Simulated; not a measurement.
A series of calculations on Zr10NO19

### Relaxation

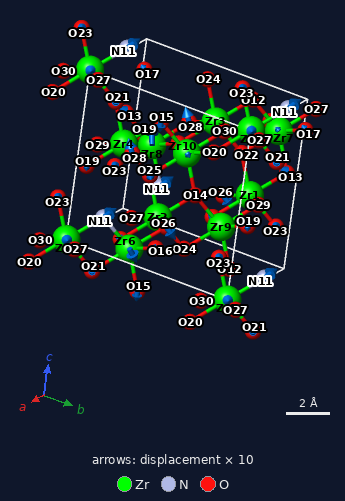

This is a relaxation of a defect cell of composition Zr10NO19. The starting structure is drawn; blue arrows show the displacements, magnified 10 times.

Style: ball-and-stick. Shown: the cell of the calculation, slightly off an axis.

Case: N on a O site (e), charge +0, atoms relaxed at the host's cell.

Method: DFT PBE, scalar-relativistic, plane waves, PAW. (plane-wave cutoff 420 eV; k-point mesh 2 × 2 × 2; occupations gaussian; smearing width 0.01 eV; mesh shifted by (0.5, 0.5, 0.5); collinear spin; atoms relaxed in a fixed cell; force threshold 0.025 eV/Å; at most 45 steps)

Question: What did the optimiser do to the structure, and how much energy did it gain?

Answer: The energy falls by 0.311 eV per cell of the calculation in 4 geometry steps. The largest force component goes from 1.6 to 0.0075 eV/Å. The atom that moves furthest is a Zr atom (0.11 Å along [−1 −1 3]). By element the largest moves are Zr 0.11 Å, N 0.10 Å, O 0.08 Å. The cell stays as it was. Near-neighbour distances that change, for instance: N–Zr 2.135 → 2.241 Å, Zr–Zr 3.294 → 3.399 Å, Zr–Zr 3.429 → 3.342 Å, Zr–Zr 3.322 → 3.400 Å. Bond angles that change, for instance: O–Zr–O 91.5° → 96.2°, O–Zr–O 107.7° → 103.3°, N–Zr–O 94.6° → 90.5°. The run took 100 s on 4 threads of Intel(R) Xeon(R) Platinum 8259CL CPU @ 2.50GHz (Skylake/Cascade Lake) (shared host), peak memory 1.8 GiB.

Limits of the set-up: the periodic images lie only 8.3 Å apart, so the values are limited by the cell's size.

### Relaxation

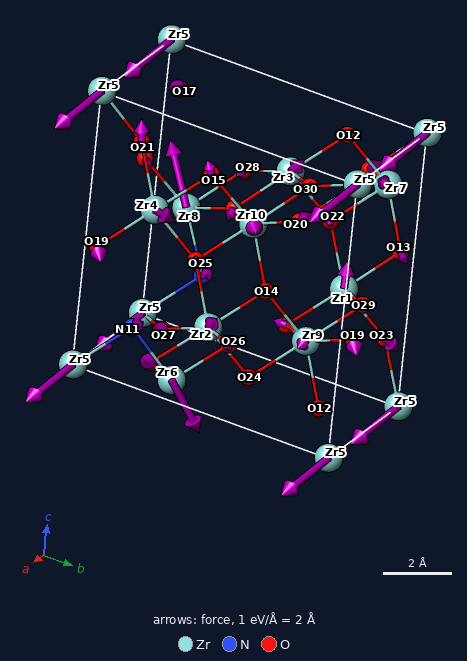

Starting geometry of a defect cell of composition Zr$_{10}$NO$_{19}$ (cell charge +1) with the computed forces as purple arrows. A ball-and-stick model of the cell of the calculation, seen slightly off an axis.

Case: N on a O site (e), charge +1, atoms relaxed at the host's cell.

All numbers below come from DFT PBE, scalar-relativistic, plane waves, PAW. Set-up: plane-wave cutoff 420 eV; k-point mesh 2 × 2 × 2; occupations gaussian; smearing width 0.01 eV; mesh shifted by (0.5, 0.5, 0.5); no spin polarisation; atoms relaxed in a fixed cell; force threshold 0.025 eV/Å; at most 45 steps.

Question: Is this structure relaxed? If not, where do the atoms go?

Answer: It isn't relaxed: the largest force vector, on a Zr atom, is 1.11 eV/Å. The final displacements follow the starting forces only in part (cosine between the two patterns 0.45). After 4 geometry steps the energy has fallen by 0.176 eV per cell of the calculation. Largest force component: 1.1 eV/Å at the start, 0.012 eV/Å at the end. The largest moves, 0.13 Å, are those of O atoms. Largest moves by element: O 0.13 Å, N 0.11 Å, Zr 0.07 Å. The cell doesn't change. Among the contacts that change: N–Zr 2.232 → 2.379 Å, Zr–Zr 3.379 → 3.466 Å, O–Zr 2.211 → 2.144 Å, Zr–Zr 3.391 → 3.346 Å. Among the angles between lasting bonds that change: N–Zr–O 90.8° → 84.4°, N–Zr–O 90.9° → 84.6°, Zr–N–Zr 155.9° → 161.1°. The run took 60 s on 4 threads of Intel(R) Xeon(R) Platinum 8259CL CPU @ 2.50GHz (Skylake/Cascade Lake) (shared host), peak memory 1.6 GiB.

Limits of the set-up: the periodic images lie only 8.3 Å apart, so the values are limited by the cell's size; the cell is charged, on a uniform background, and energies carry no finite-size correction.

### Defect

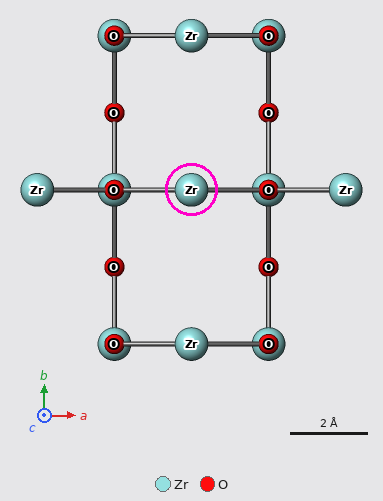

Perfect ZrO2. The picture is a ball-and-stick view of the atoms within 5.4 Å of one point, in a slice 5.0 Å thick across the line of sight, seen along the c axis.

These are results of an electronic-structure code, DFT PBE, scalar-relativistic, plane waves, PAW, not measurements. Settings: plane-wave cutoff 420 eV; k-point mesh 2 × 2 × 2; occupations gaussian; smearing width 0.01 eV; mesh shifted by (0.5, 0.5, 0.5); no spin polarisation. The cell is small and the k-mesh coarse, so the numbers are rough. A uniform background neutralises the charged cell. The axes drawn are those of the host's conventional cell.

An oxygen atom is replaced by nitrogen at the ringed place, in charge state +1. The supercell has 30 sites, and the atoms are relaxed at the host's cell.

> How do the neighbours respond?

In the host the O atom has 3 Zr at 2.08 to 2.16 Å; the N atom ends with 3 Zr at 2.16 to 2.38 Å. Of the host's atoms, an oxygen atom moves furthest from its site, by 0.16 Å. The N atom itself moves 0.21 Å from where it was put.

The relaxed defect, seen from the same direction:

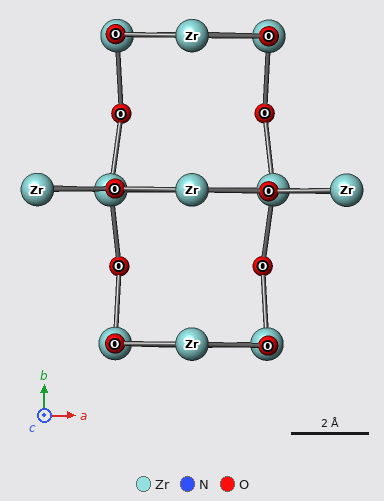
